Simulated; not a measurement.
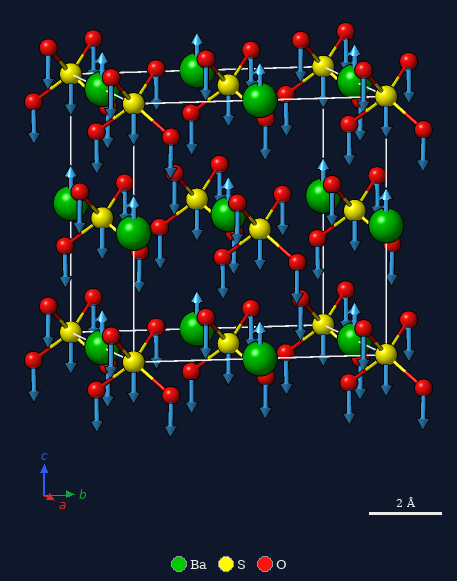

Phonons of crystalline BaSO4, space group F-43m (No. 216), at the zone centre. The optical levels lie at 150i (×3), 62 (×3), 424 (×2), 589 (×3), 981, 1104 (×3) cm⁻¹. One mode is drawn. The blue arrows give the relative displacements of the atoms. Style: ball-and-stick. Shown: the conventional cell (4 times the calculation's cell), slightly off an axis. Lengths and directions refer to the drawn axes. Only the shorter bonds are drawn.

Level of theory: DFT PBEsol, scalar-relativistic, plane waves, PAW. Settings: plane-wave cutoff 420 eV; k-point mesh 6 × 6 × 6; occupations gaussian; smearing width 0.05 eV; no spin polarisation.

Frequencies are those without the non-analytic (LO–TO) term.

**To which level does it belong?**

The level at 62 cm⁻¹. This is the T₂ mode (triply degenerate; one member of the set is drawn), optical level 2 of 6, counted from below (1 lower level is imaginary, so the structure is unstable), infrared- and Raman-active by symmetry. The O and S sublattices move against the Ba sublattice, along c; the kinetic energy is shared as Ba 41 %, O 41 %, S 18 %.

Timing: the PBEsol phonon run behind this took 33 s of wall time on 2 threads of Arm Neoverse V1, with a peak memory of 0.45 GiB. The command was `dft run input.yaml --threads 2 --pin off --max-ram 5120MiB --backend cpu --events-out ev --progress --plain --runs-dir out`. The host was shared with other jobs. The program was a development build.
